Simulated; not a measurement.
# Two runs on CaF2

System: CaF2 (Pmc2₁, 6 atoms in the cell).
Method of run 1: DFT, r2SCAN, plane waves, PAW, no spin polarisation.

The structure derives from a Materials Project entry. Text and figures count atoms from 1; the logs count them from 0 in places.

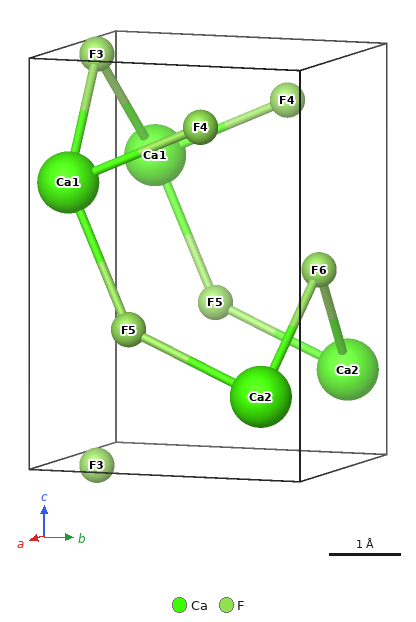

**Figure 1.** The structure (ball-and-stick view of the cell of the calculation, seen slightly off an axis; atoms are numbered from 1 in the order of the input). Near neighbours in the crystal (not all of them lie inside the picture): Ca has 7 F at 2.20 to 2.40 Å; F has 4 Ca at 2.38 to 2.40 Å; F has 3 Ca at 2.20 to 2.29 Å.

### Input file, run 1
```yaml
crystal:
  lattice:
    - [3.4726564949, 0.0, 0.0]
    - [0.0, 4.1256905227, 0.0]
    - [0.0, 0.0, 5.894978473]
  atoms:
    - { symbol: Ca, position: [0.0, 0.1444497508, 0.7022960016] }
    - { symbol: Ca, position: [0.0, 0.8555502492, 0.2022960016] }
    - { symbol: F, position: [0.5, 0.0898343689, 0.9797551983] }
    - { symbol: F, position: [0.0, 0.6329321505, 0.8509488] }
    - { symbol: F, position: [0.0, 0.3670678495, 0.3509488] }
    - { symbol: F, position: [0.5, 0.9101656311, 0.4797551983] }
basis:
  ecutwfc: 500
kpoints:
  mp_grid: { grid: [8, 6, 4] }
hamiltonian:
  xc: r2scan
scf:
  occupations: { method: gaussian, width: 0.1 }
output:
  forces: true
  eigenvalues: true
  stress: true
```

Launched with:
```bash
dft run input.yaml --threads 1 --pin off --max-ram 2560MiB --backend cpu --events-out ev --progress --plain --runs-dir out
```

Hardware: 1 thread of Intel Xeon (Sapphire Rapids), 176 GiB of memory available, shared host.

### Output, shortened to warnings, some set-up lines, iterations and results (run 1)
```
Basis set: ecut = 500 eV, 2175 PW (Γ), exchange–correlation on 108×128×180 points (64 copies of the dense FFT grid, shifted against one another)
Symmetry: 4 space group operations
k-points: 60 of 192 (time reversal used)
Initial density: superposition of atomic densities (neutral atoms: chi_scale 0, normalization atom), corrected by the library's trained network
[...]
SCF iter   1: F=—  HF=-6894.886468 eV  |F-HF|=—  |Δ(HF+E_count)|=         —  Δρ=1.03e-2  dr2=8.64e-2  dr2_τ=1.39e-1  ethr=1.77e-3  ⟨swp⟩=8.3  Hψ=9521  notcnv=0
SCF iter   2: F=—  HF=-6895.026897 eV  |F-HF|=—  |Δ(HF+E_count)|=   1.40e-1  Δρ=4.45e-3  dr2=7.01e-3  dr2_τ=1.90e-3  ethr=1.80e-4  ⟨swp⟩=2.0  Hψ=3852  notcnv=0  defer=108
SCF iter   3: F=—  HF=-6895.025978 eV  |F-HF|=—  |Δ(HF+E_count)|=   9.18e-4  Δρ=1.76e-3  dr2=1.72e-3  dr2_τ=1.98e-4  ethr=1.46e-5  ⟨swp⟩=2.0  Hψ=3120  notcnv=0  defer=48
SCF iter   4: F=—  HF=-6895.025543 eV  |F-HF|=—  |Δ(HF+E_count)|=   4.35e-4  Δρ=3.08e-4  dr2=4.56e-5  dr2_τ=9.22e-6  ethr=3.59e-6  ⟨swp⟩=2.2  Hψ=2670  notcnv=0  defer=48
SCF iter   5: F=—  HF=-6895.025558 eV  |F-HF|=—  |Δ(HF+E_count)|=   1.50e-5  Δρ=1.09e-4  dr2=6.01e-6  dr2_τ=7.38e-7  ethr=9.50e-8  ⟨swp⟩=2.7  Hψ=2977  notcnv=0  defer=48
SCF iter   6: F=—  HF=-6895.025558 eV  |F-HF|=—  |Δ(HF+E_count)|=   2.01e-7  Δρ=3.43e-5  dr2=7.29e-7  dr2_τ=9.52e-8  ethr=1.25e-8  ⟨swp⟩=2.0  Hψ=3010  notcnv=0  defer=48
SCF iter   7: F=-6895.025558 eV  HF=-6895.025558 eV  |F-HF|=3.63e-8  |Δ(HF+E_count)|=   2.50e-7  Δρ=6.40e-6  dr2=3.40e-8  dr2_τ=3.24e-9  ethr=2.08e-10  ⟨swp⟩=8.5  Hψ=8257  …
SCF 1 converged in 7 iterations: F = -6895.025558 eV  dr2 = 3.40e-8
SCF converged after 7 iterations
Free energy (F): -6895.025558 eV
Harris-Foulkes:  -6895.025558 eV  (|F-HF|=3.63e-8)
Internal energy: -6895.025558 eV  (E = F + TS)
E sigma→0 (E₀):  -6895.025558 eV
Fermi energy:    6.116233 eV
--- Per-component energies (eV) ---
  E_band       = -442.823052
  E_kinetic    = 1393.417756
  E_local      = -3710.156128  (includes V_loc(G=0)·N_el)
  E_nonlocal   = 416.939991
  E_hartree    = 1328.857130
  E_xc         = -594.529624
  E_vxc        = -858.738379  (∫ρ·V_xc dr)
  E_paw        = -2539.749396  (= ΣΔE_a)
  E_vpaw       = -400.140830  (= ΣTr[D̂ρ^β])
  E_aug_tail   = 0.004200  (compensation charges beyond the density's cutoff)
  E_vtau       = 58.132035  (kinetic-family band-sum trace: ∫τ·v_τ [+ j·A + Jᵃ·Aᵃ] dr)
  E_ewald      = -3189.242591
  E_core_change = -0.566897  (= ΣΔE_core)
  E_smearing   = -0.000000  (= −TS)
  E_closure    = 0.000000  (closes the sum)
  Σ components = -6895.025558   (vs F -6895.025558, Δ=0.00e0)
--- Forces (eV/Å), atoms counted from 1 ---
  atom   1  Ca     0.00000000    -0.00175927    -0.00088184
  atom   2  Ca     0.00000000     0.00175927    -0.00088184
  atom   3  F      0.00000000     0.00056822     0.00052818
  atom   4  F     -0.00000000     0.00052776     0.00038456
  atom   5  F     -0.00000000    -0.00052776     0.00038456
  atom   6  F      0.00000000    -0.00056822     0.00052818
  max |Σ_I F_I| component: 6.18e-5 eV/Å
--- Stress (GPa, compression-positive) ---
       -0.000806       0.000000      -0.000000
        0.000000       0.005516       0.000000
       -0.000000       0.000000       0.003050
  P = ⅓ Tr σ = 0.0026 GPa (0.026 kbar)
```

For run 2 the input was changed thus:
```diff
-    - [3.4726564949, 0.0, 0.0]
-    - [0.0, 4.1256905227, 0.0]
-    - [0.0, 0.0, 5.894978473]
+    - [3.532502, 0.0, 0.0]
+    - [0.0, 4.167439, 0.0]
+    - [0.0, 0.0, 5.977778]
-    - { symbol: Ca, position: [0.0, 0.1444497508, 0.7022960016] }
-    - { symbol: Ca, position: [0.0, 0.8555502492, 0.2022960016] }
-    - { symbol: F, position: [0.5, 0.0898343689, 0.9797551983] }
-    - { symbol: F, position: [0.0, 0.6329321505, 0.8509488] }
-    - { symbol: F, position: [0.0, 0.3670678495, 0.3509488] }
-    - { symbol: F, position: [0.5, 0.9101656311, 0.4797551983] }
+    - { symbol: Ca, position: [0.0, 0.144967, 0.701911] }
+    - { symbol: Ca, position: [0.0, 0.855033, 0.201911] }
+    - { symbol: F, position: [0.5, 0.089635, 0.980081] }
+    - { symbol: F, position: [0.0, 0.63318, 0.851008] }
+    - { symbol: F, position: [0.0, 0.36682, 0.351008] }
+    - { symbol: F, position: [0.5, 0.910365, 0.480081] }
-  mp_grid: { grid: [8, 6, 4] }
+  mp_grid: { grid: [6, 4, 4] }
```

What does this change do to the results?

With the same functional and potentials, run 2 lies 5.7 meV per atom higher (other lines of the input change too). The gap on the mesh goes from 7.07 to 6.94 eV. The pressure goes from 0.00 to −3.00 GPa. The largest force goes from 0.002 to 0.081 eV/Å. The volume per atom goes from 14.08 to 14.67 Å³. The number of SCF iterations is the same. The irreducible k-points go from 60 to 36. The plane waves at Γ go from 2175 to 2231. On the same kind of shared host run 2 took about 0.69 times as long.

### Output, shortened to warnings, some set-up lines, iterations and results (run 2)
```
Basis set: ecut = 500 eV, 2231 PW (Γ), exchange–correlation on 108×128×180 points (64 copies of the dense FFT grid, shifted against one another)
Symmetry: 4 space group operations
k-points: 36 of 96 (time reversal used)
Initial density: superposition of atomic densities (neutral atoms: chi_scale 0, normalization atom), corrected by the library's trained network
[...]
SCF iter   1: F=—  HF=-6894.857801 eV  |F-HF|=—  |Δ(HF+E_count)|=         —  Δρ=1.02e-2  dr2=8.87e-2  dr2_τ=1.31e-1  ethr=1.77e-3  ⟨swp⟩=8.6  Hψ=5743  notcnv=0
SCF iter   2: F=—  HF=-6894.992638 eV  |F-HF|=—  |Δ(HF+E_count)|=   1.35e-1  Δρ=4.46e-3  dr2=7.03e-3  dr2_τ=2.00e-3  ethr=1.85e-4  ⟨swp⟩=2.0  Hψ=2312  notcnv=0  defer=64
SCF iter   3: F=—  HF=-6894.991779 eV  |F-HF|=—  |Δ(HF+E_count)|=   8.59e-4  Δρ=1.76e-3  dr2=1.81e-3  dr2_τ=2.03e-4  ethr=1.46e-5  ⟨swp⟩=2.0  Hψ=1869  notcnv=0  defer=28
SCF iter   4: F=—  HF=-6894.991319 eV  |F-HF|=—  |Δ(HF+E_count)|=   4.61e-4  Δρ=2.99e-4  dr2=4.58e-5  dr2_τ=9.13e-6  ethr=3.77e-6  ⟨swp⟩=2.1  Hψ=1514  notcnv=0  defer=28
SCF iter   5: F=—  HF=-6894.991339 eV  |F-HF|=—  |Δ(HF+E_count)|=   2.05e-5  Δρ=1.06e-4  dr2=5.98e-6  dr2_τ=7.41e-7  ethr=9.54e-8  ⟨swp⟩=2.7  Hψ=1793  notcnv=0  defer=28
SCF iter   6: F=—  HF=-6894.991339 eV  |F-HF|=—  |Δ(HF+E_count)|=   9.28e-8  Δρ=3.50e-5  dr2=7.72e-7  dr2_τ=1.02e-7  ethr=1.24e-8  ⟨swp⟩=2.0  Hψ=1807  notcnv=0  defer=28
SCF iter   7: F=-6894.991339 eV  HF=-6894.991339 eV  |F-HF|=4.30e-8  |Δ(HF+E_count)|=   2.74e-7  Δρ=7.17e-6  dr2=4.13e-8  dr2_τ=3.96e-9  ethr=2.08e-10  ⟨swp⟩=8.4  Hψ=4883  …
SCF 1 converged in 7 iterations: F = -6894.991339 eV  dr2 = 4.13e-8
SCF converged after 7 iterations
Free energy (F): -6894.991339 eV
Harris-Foulkes:  -6894.991339 eV  (|F-HF|=4.30e-8)
Internal energy: -6894.991339 eV  (E = F + TS)
E sigma→0 (E₀):  -6894.991339 eV
Fermi energy:    5.687239 eV
--- Per-component energies (eV) ---
  E_band       = -461.688444
  E_kinetic    = 1390.606092
  E_local      = -3775.864617  (includes V_loc(G=0)·N_el)
  E_nonlocal   = 416.551335
  E_hartree    = 1353.118646
  E_xc         = -593.783027
  E_vxc        = -857.958190  (∫ρ·V_xc dr)
  E_paw        = -2539.330210  (= ΣΔE_a)
  E_vpaw       = -399.630887  (= ΣTr[D̂ρ^β])
  E_aug_tail   = 0.004241  (compensation charges beyond the density's cutoff)
  E_vtau       = 58.363856  (kinetic-family band-sum trace: ∫τ·v_τ [+ j·A + Jᵃ·Aᵃ] dr)
  E_ewald      = -3145.726902
  E_core_change = -0.566897  (= ΣΔE_core)
  E_smearing   = -0.000000  (= −TS)
  E_closure    = 0.000000  (closes the sum)
  Σ components = -6894.991339   (vs F -6894.991339, Δ=0.00e0)
--- Forces (eV/Å), atoms counted from 1 ---
  atom   1  Ca     0.00000000    -0.03576744     0.01406115
  atom   2  Ca     0.00000000     0.03576744     0.01406115
  atom   3  F      0.00000000    -0.07551875    -0.02972738
  atom   4  F      0.00000000     0.04066954     0.01569971
  atom   5  F      0.00000000    -0.04066954     0.01569971
  atom   6  F      0.00000000     0.07551875    -0.02972738
  max |Σ_I F_I| component: 6.70e-5 eV/Å
--- Stress (GPa, compression-positive) ---
       -2.743104       0.000000       0.000000
        0.000000      -3.029678       0.000000
        0.000000       0.000000      -3.233880
  P = ⅓ Tr σ = -3.0022 GPa (-30.022 kbar)
```

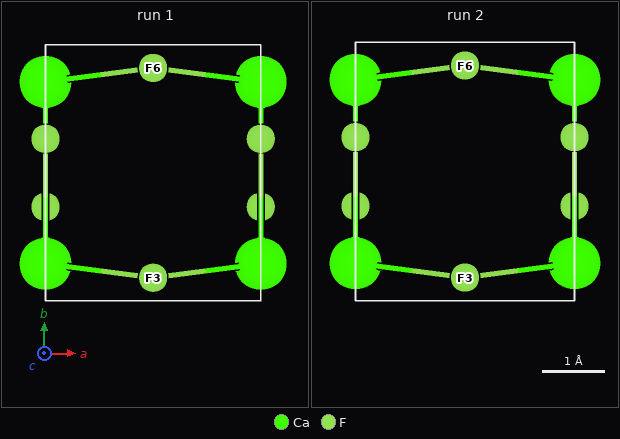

**Figure 2.** The two input geometries at one scale (ball-and-stick view of the cell of the calculation, along the c axis). No atom moves by more than 0.005 Å relative to the cell. Cell: a 3.473 → 3.533 Å (+1.7 %), b 4.126 → 4.167 Å (+1.0 %), c 5.895 → 5.978 Å (+1.4 %). Volume +4.2 %. Among the contacts that change: Ca–F 2.396 → 2.437 Å, Ca–F 2.381 → 2.415 Å, Ca–F 2.266 → 2.292 Å, Ca–F 2.285 → 2.312 Å.

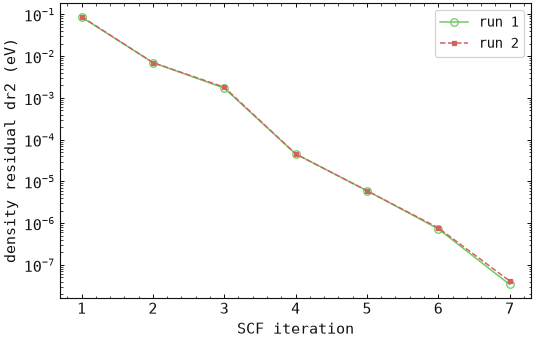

**Figure 3.** Convergence of the two runs: density residual dr2 against the SCF iteration. Run 1 takes 7 iterations in all, and run 2 takes 7.

### The two runs side by side

| quantity | run 1 | run 2 |
| --- | --- | --- |
| outcome | converged | converged |
| free energy per atom (eV) | −1149.1709 | −1149.1652 |
| gap on the mesh (eV) | 7.07 | 6.94 |
| pressure (GPa) | 0.00 | −3.00 |
| volume per atom (Å³) | 14.08 | 14.67 |
| largest force (eV/Å) | 0.002 | 0.081 |
| SCF iterations | 7 | 7 |
| irreducible k-points | 60 | 36 |
| plane waves at Γ | 2175 | 2231 |
| wall time (shared host) | 22 s | 15 s |
